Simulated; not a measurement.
Run report: SrRh2, single-point calculation

SrRh2 (Fd-3m, 6 atoms in the cell), computed with DFT, r2SCAN, plane waves, PAW, Ueff = 4 eV on Rh d.

The structure derives from an entry of the Crystallography Open Database. The run did not end well. Figures and captions count atoms from 1; the log counts them from 0 in places.

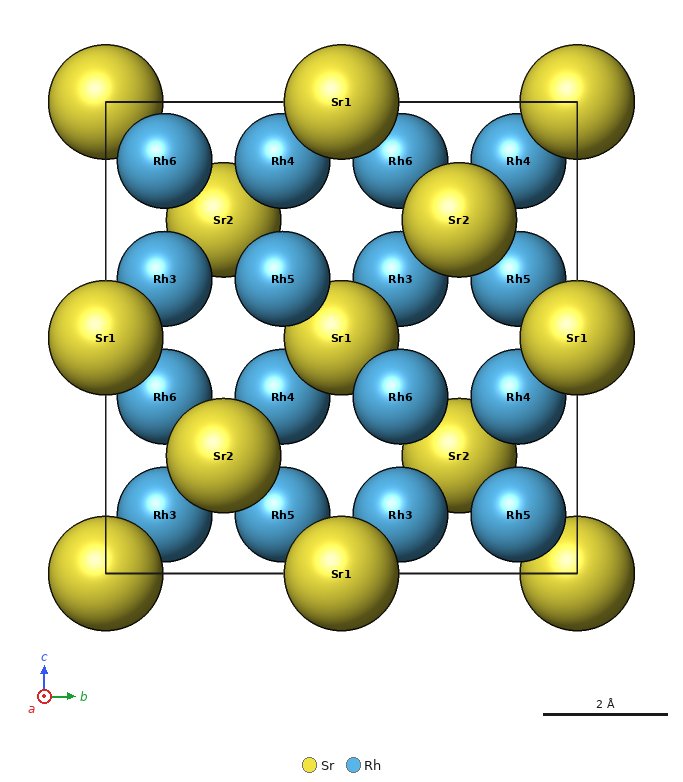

The structure (spheres-only view of the cell 4 times as large as that of the calculation, set on its symmetry axes, along the a axis; atoms are numbered from 1 in the order of the input).

What the run reported

```csv
quantity,value
outcome,stopped at the time limit
space group (tolerance 0.01 Å),Fd-3m (227)
hardware,"1 thread of Intel Xeon (Granite Rapids), 10 GiB of memory available, shared host"
wall time,60 s
peak memory,2 GiB
```

Diagnosis

Settings chosen away from the usual ones: kpoints.mp_grid.shift set to [0.5, 0.5, 0.5]; crystal.symmetry set to {"detect": false}; hamiltonian.hubbard set to {"sites": [{"species": "Rh", "l": "d", "u_eff": 4.0}], "double_counting": "amf"}. The run was cut off by its time limit, so the output is incomplete.

The input
```yaml
crystal:
  lattice:
    - [0.0, 3.806265307, 3.806265307]
    - [3.806265307, 0.0, 3.806265307]
    - [3.806265307, 3.806265307, 0.0]
  atoms:
    - { symbol: Sr, position: [0.5, 0.5, 0.5] }
    - { symbol: Sr, position: [0.75, 0.75, 0.75] }
    - { symbol: Rh, position: [0.125, 0.125, 0.125] }
    - { symbol: Rh, position: [0.625, 0.125, 0.125] }
    - { symbol: Rh, position: [0.125, 0.125, 0.625] }
    - { symbol: Rh, position: [0.125, 0.625, 0.125] }
  symmetry: { detect: false }
basis:
  ecutwfc: 500
kpoints:
  mp_grid: { grid: [8, 8, 8], shift: [0.5, 0.5, 0.5] }
hamiltonian:
  xc: r2scan
  hubbard: { sites: [{ species: Rh, l: d, u_eff: 4.0 }], double_counting: amf }
scf:
  occupations: { method: gaussian, width: 0.1 }
output:
  forces: true
  eigenvalues: true
  stress: true
```

Command:
```bash
dft run input.yaml --threads 1 --pin off --max-ram 2560MiB --backend cpu --events-out ev --progress --plain --runs-dir out
```

Output
```
Sr: projections on atomic orbitals take those of the free atom [Ar 3d10] 4s2 4p6 5s2, of charge +0.00 (hamiltonian.pseudopotentials.projection_atoms); the dataset's partial waves leave at most 2.8e-6 of an orbital's norm unspanned inside its sphere
Rh: projections on atomic orbitals take those of the free atom [Ar 3d10] 4s2 4p6 4d8 5s1, of charge +0.00 (hamiltonian.pseudopotentials.projection_atoms); the dataset's partial waves leave at most 8.9e-6 of an orbital's norm unspanned inside its sphere
Engine: dft, x86_64-unknown-linux-gnu
Pseudopotentials: kind: paw
Pseudopotential: Sr, paw, valence charge 10, recommended cutoff 500 eV (meta_gga), Sr.paw
Pseudopotential: Rh, paw, valence charge 17, recommended cutoff 500 eV (meta_gga), Rh.paw
Functional definition: r2SCAN
  parameter k0 = 0.174
  parameter k1 = 0.065
  parameter a1 = 4.9479
  exchange = r2scan_x(k0 = k0, k1 = k1, a1 = a1)
  correlation = r2scan_c
Crystal: 6 atoms, lattice volume = 110.288 Å³
Basis set: ecut = 500 eV, 2741 PW (Γ), exchange–correlation on 160×160×160 points (64 copies of the dense FFT grid, shifted against one another)
Bands: 53, of which v1, the nominal top of the filled ones, is band 44 counted from 1 (43 counted from 0)
Symmetry: 1 space group operations
k-points: 256 of 512 (time reversal used)
Non-local potential: Sr, projectors of the file, l = 0: 3, l = 1: 2, l = 2: 2
Non-local potential: Rh, projectors of the file, l = 0: 3, l = 1: 2, l = 2: 2, l = 3: 1
PAW form: soft (Blöchl's): semilocal exchange-correlation on the pseudo side does not see the compensation charge
PAW frozen core: Sr, regenerated for the run's functional (the file was generated under x = pbe(κ = 0.804, μ = 0.2195149727645171), c = pbe(β = 0.06672455060314922))
PAW frozen core: Rh, regenerated for the run's functional (the file was generated under x = pbe(κ = 0.804, μ = 0.2195149727645171), c = pbe(β = 0.06672455060314922))
PAW one-centre angular grid: Sr, 302 points (default); XC on 160 Gauss nodes
PAW one-centre angular grid: Rh, 590 points (default); XC on 160 Gauss nodes
Initial density: superposition of atomic densities (chi_scale 0.1, normalization cell, long waves kept (reshape's long-wave potential 0.00 eV rms))
Initial wavefunctions: pseudopotential atomic-orbital guess
Functional: x = r2scan, c = r2scan; τ floored in thin density (d = 2e-4 eV/Å³)
SCF iter   1: F=—  HF=-32785.946038 eV  |F-HF|=—  |Δ(HF+E_count)|=         —  Δρ=2.21e-1  dr2=1.04e2  dr2_τ=3.36e0  ethr=3.10e-3  ⟨swp⟩=8.8  Hψ=63190  notcnv=0
preconditioner: auto → Kerker (q_TF=auto, 2.628 Å⁻¹)  [metal: Δε(μ)=0.007 eV  Ē_g=8.475 eV  σ=0.100 eV  W_gap=0.04  n_scr=26 (ndim 8)  ℏωp=25.5 eV  f_vac=0.000  D(μ)=7.11/eV (n_scr^D=64)]
SCF iter   2: F=—  HF=-32772.396429 eV  |F-HF|=—  |Δ(HF+E_count)|=    1.35e1  Δρ=5.87e-2  dr2=2.06e0  dr2_τ=2.81e0  ethr=3.10e-3  ⟨swp⟩=4.2  Hψ=36743  notcnv=0  defer=416
```
